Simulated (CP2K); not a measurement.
## A series of single points on K₂Se

System: K₂Se (3 atoms in the cell).
Method: Kohn-Sham DFT of a periodic cell, PBE, GTH-PBE with UZH-TZVP basis, no spin polarisation (CP2K 2026.2).

The 6 runs differ only in the geometry, by an even scaling of the cell at fixed fractional positions. The structure derives from an entry of the Crystallography Open Database.

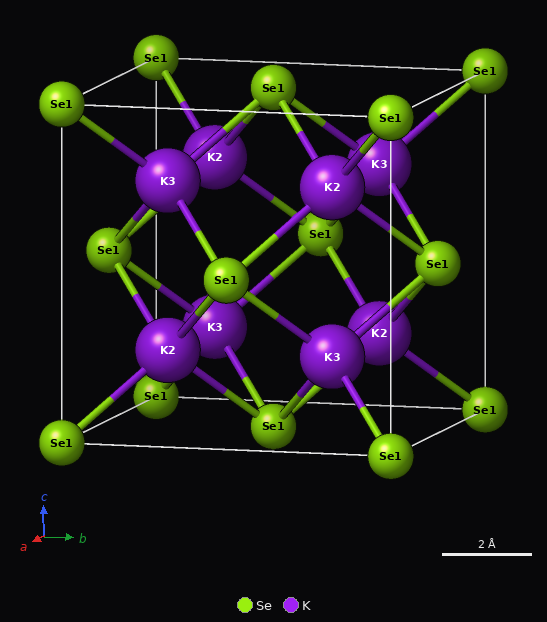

Figure 1. The structure of run 4 (ball-and-stick view of the cell 4 times as large as that of the calculation, set on its symmetry axes, seen slightly off an axis; atoms are numbered from 1 in the order of the input).

## Input of run 4
```
&GLOBAL
  PROJECT k2se_eos
  RUN_TYPE ENERGY_FORCE
  PRINT_LEVEL LOW
&END GLOBAL
&FORCE_EVAL
  METHOD QS
  STRESS_TENSOR ANALYTICAL
  &DFT
    BASIS_SET_FILE_NAME BASIS_MOLOPT_UZH
    POTENTIAL_FILE_NAME POTENTIAL_UZH
    WFN_RESTART_FILE_NAME previous-RESTART.kp
    &MGRID
      CUTOFF 450
      REL_CUTOFF 60
      NGRIDS 4
    &END MGRID
    &QS
      METHOD GPW
      EPS_DEFAULT 1.0E-10
    &END QS
    &KPOINTS
      SCHEME MONKHORST-PACK 6 6 6
      GAMMA_CENTERED T
      SYMMETRY T
      SYMMETRY_BACKEND SPGLIB
    &END KPOINTS
    &SCF
      SCF_GUESS RESTART
      EPS_SCF 1.0E-6
      MAX_SCF 100
      ADDED_MOS 12
      CHOLESKY OFF
      EPS_EIGVAL 1.0E-7
      &DIAGONALIZATION ON
        ALGORITHM STANDARD
      &END DIAGONALIZATION
      &MIXING ON
        METHOD BROYDEN_MIXING
        ALPHA 0.4
        BETA 1.5
        NBUFFER 8
      &END MIXING
      &SMEAR ON
        METHOD FERMI_DIRAC
        ELECTRONIC_TEMPERATURE 580.23
      &END SMEAR
    &END SCF
    &XC
      &XC_FUNCTIONAL PBE
      &END XC_FUNCTIONAL
    &END XC
    &PRINT
      &KPOINTS ON
      &END KPOINTS
      &MULLIKEN ON
      &END MULLIKEN
      &MO ON
        ENERGIES T
        OCCUPATION_NUMBERS T
        &EACH
          QS_SCF 0
        &END EACH
        ADD_LAST NUMERIC
      &END MO
    &END PRINT
  &END DFT
  &SUBSYS
    &CELL
      ABC 5.4636980752 5.4636980752 5.4636980752
      ALPHA_BETA_GAMMA 60.0000000002 59.9999999998 59.9999999998
      PERIODIC XYZ
    &END CELL
    &COORD
      Se  0.0000000000 0.0000000000 0.0000000000
      K   8.1955471128 4.7317013317 3.3458180982
      K   2.7318490376 1.5772337772 1.1152726994
    &END COORD
    &KIND Se
      BASIS_SET TZVP-MOLOPT-PBE-GTH-q6
      POTENTIAL GTH-PBE-q6
    &END KIND
    &KIND K
      BASIS_SET TZVP-MOLOPT-PBE-GTH-q9
      POTENTIAL GTH-PBE-q9
    &END KIND
    &PRINT
      &ATOMIC_COORDINATES ON
      &END ATOMIC_COORDINATES
      &CELL ON
      &END CELL
    &END PRINT
  &END SUBSYS
  &PRINT
    &FORCES ON
    &END FORCES
    &STRESS_TENSOR ON
    &END STRESS_TENSOR
  &END PRINT
&END FORCE_EVAL
```

Command:
```bash
OMP_NUM_THREADS=1 cp2k.psmp -i k2se_eos.inp -o k2se_eos.out
```

Lattice vectors (Å) and fractional positions of run 4:
```
   5.463698    0.000000    0.000000
   2.731849    4.731701    0.000000
   2.731849    1.577234    4.461091
Se  0.000000  0.000000  0.000000
K   0.750000  0.750000  0.750000
K   0.250000  0.250000  0.250000
```

Run 5 has the same physical settings and fractional positions; its lattice vectors (Å) are:
```
   5.499178    0.000000    0.000000
   2.749589    4.762428    0.000000
   2.749589    1.587476    4.490060
```

## Results, with one run withheld

| run | volume per atom (Å³) | free energy per atom, from the lowest run given (meV) | pressure (GPa) | gap on the mesh (eV) |
| --- | --- | --- | --- | --- |
| 1 | 35.428 | 17.68 | 1.80 | 2.25 |
| 2 | 36.182 | 10.34 | 1.33 | 2.21 |
| 3 | 36.936 | 5.08 | 0.91 | 2.16 |
| 4 | 38.444 | 0.00 | 0.19 | 2.08 |
| 5 | 39.197 | ? | ? | ? |
| 6 | 39.951 | 1.04 | −0.39 | 1.99 |

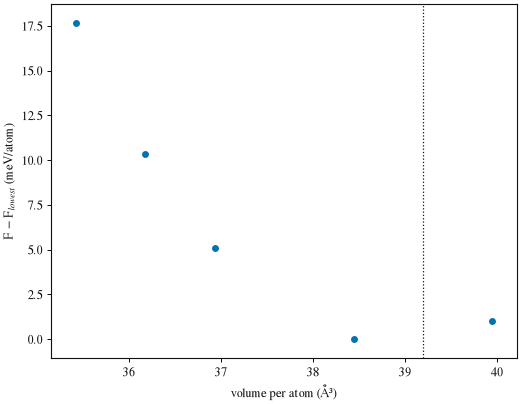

Figure 2. Free energy per atom of the runs given; the dotted line marks run 5.

What should run 5 give?

A cubic polynomial in V^(−2/3) (the Birch–Murnaghan form), fitted to the 5 runs given, misses them by under 0.01 meV per atom. With x = V^(−2/3) − 0.08953 Å⁻², it reads F = 3.0932 + 2770.4 x + 5.7188e+05 x² + 8.4656e+05 x³ (meV per atom). At run 5 it gives −0.17 meV per atom, and the run itself gives −0.16. The slope of the fit gives a pressure −dF/dV of −0.12 GPa there, and the run prints −0.12 GPa. The fit has its minimum at 38.906 Å³ per atom, where V d²F/dV² gives 15.7 GPa: the bulk modulus at this level, since symmetry fixes the shape and the positions. The gap on the mesh goes, without turning, from 2.25 eV in run 1 to 1.99 eV in run 6; run 5 has 2.03 eV. These are gaps of this functional on this mesh, which can miss the band edges; they aren't the measured gap.

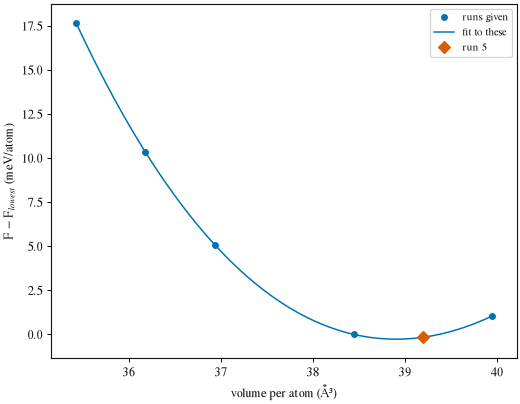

Figure 3. The fit and the withheld run.

## Some lines of the output (run 5)
```
[...]
 CELL| Volume [angstrom^3]:                                           117.592127
 CELL_REF| Volume [angstrom^3]:                                       117.592127
                        Smear method:                                FERMI_DIRAC
  Step     Update method      Time    Convergence         Total energy    Change
  Fermi energy:                                                 0.08887333865824
  Total energy:                                               -66.08809263515047
  Total energy (extrapolated to T->0):                        -66.08809263514348
 MO| E(Fermi):            0.088873 a.u.          2.418367 eV
```

Time and hardware: 6 timed runs behind this (PBE single point; inputs of 3 atoms) took 43 to 49 s of wall time each (median 47 s), on one thread of Arm Neoverse V1. The hosts were shared, so the times are rough.
